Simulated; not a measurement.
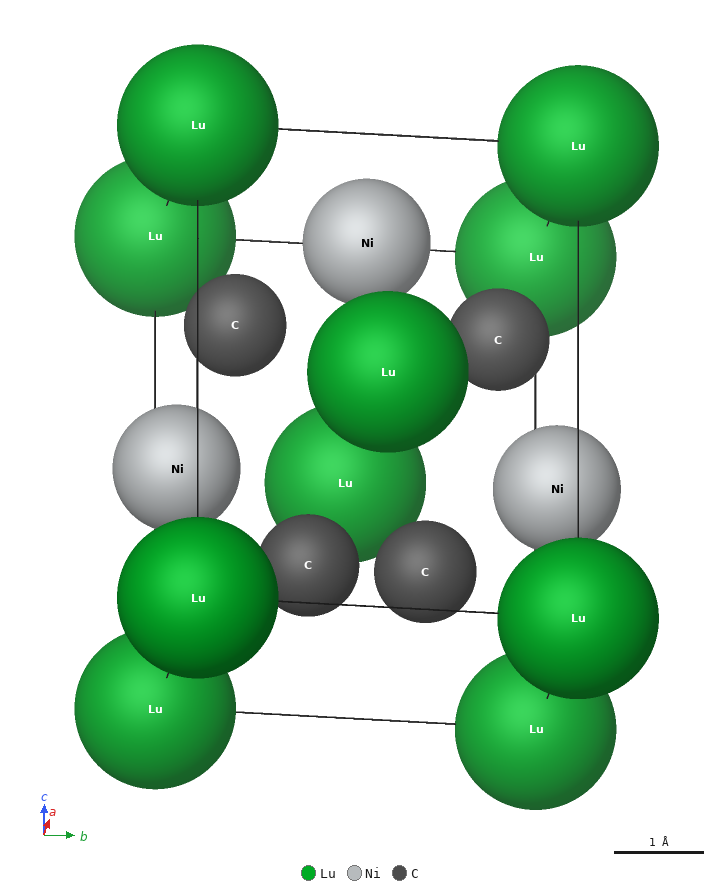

Shown here is a spheres-only view of the crystal, taken from a general direction. The wireframe shows the conventional unit cell.

Cell constants: a = 3.35 Å, b = 4.33 Å, c = 5.75 Å, α = 90.00°, β = 90.00°, γ = 90.00°.

**What ratio of elements does the structure have?**

LuNiC$_{2}$. The cell holds 2 Lu, 2 Ni, 4 C, counting shared atoms by their share.

**What kind of lattice is this?**

Base-centred orthorhombic.

**Name the space group.**

Amm2 (No. 38), with Lu on 2a, Ni on 2b and C on 4e.

The structure comes from a structure listed in the Materials Project. The cell was then strained or its atoms displaced on purpose. It was run through an electronic-structure code as a DFT input.

At this level of theory the cell isn't at rest (compressed, at 22 GPa and force components up to 1.1 eV/Å), so its distances can differ from those at equilibrium, the more so the softer the solid.

The run behind this (4 atoms in its input) took 1.8 min on 2 threads of Arm Neoverse V2, with a peak memory of 0.66 GiB. The host was shared, so the time is rough. The program was a development build.
